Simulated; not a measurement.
Input file:

```
crystal:
  lattice:
    - [-1.562403524, 1.562403524, 1.562403524]
    - [1.562403524, -1.562403524, 1.562403524]
    - [1.562403524, 1.562403524, -1.562403524]
  atoms:
    - { symbol: Mo, position: [0.0, 0.0, 0.0] }
hamiltonian:
  xc: hse06
  pseudopotentials: { kind: paw }
kpoints:
  mp_grid: { grid: [8, 8, 8] }
scf:
  occupations: { method: fermi_dirac, width: 0.05 }
output:
  forces: true
  stress: true
  eigenvalues: true
  write_density: true
  write_potential: true
  elf: true
  volumetric_format: npy
```

Below, planes, directions and counts refer to the conventional cell (a = 3.12 Å, b = 3.12 Å, c = 3.12 Å, α = 90.00°, β = 90.00°, γ = 90.00°).

Space group Im-3m; a structure from a database of computed crystals, not necessarily the ambient phase; computed pressure about 5 GPa in this cell.

Theory: Kohn-Sham DFT of a periodic cell, HSE06, built-in PAW.

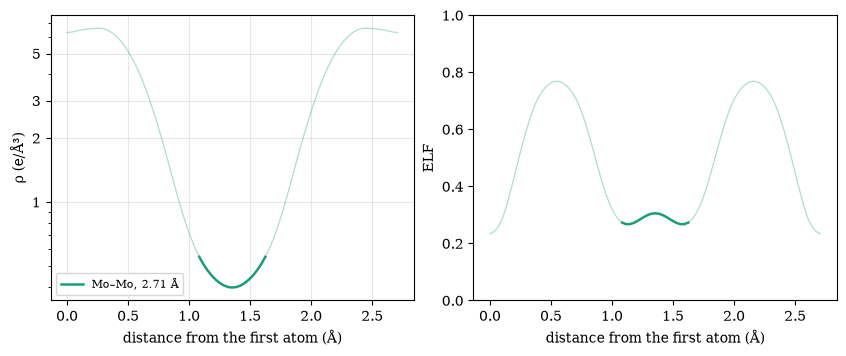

Mo. Valence charge density (pseudo) and electron localisation function along straight lines between neighbouring atoms. Thin, pale parts lie inside the atomic spheres.

The density is the valence pseudo-density of a PAW calculation; it isn't the true density close to the nuclei.

Question: What can be read from the curves?

Answer: Mo–Mo (2.71 Å): ρ is about 0.4 e/Å³ halfway; the ELF is about 0.30 at the midpoint.

Time and hardware: the HSE06 single point behind this took 20 s of wall time on one NVIDIA H100 GPU, with 2 threads of AMD EPYC 7R13 (Zen 3). The host was shared, so the time is rough. The program was a development build.
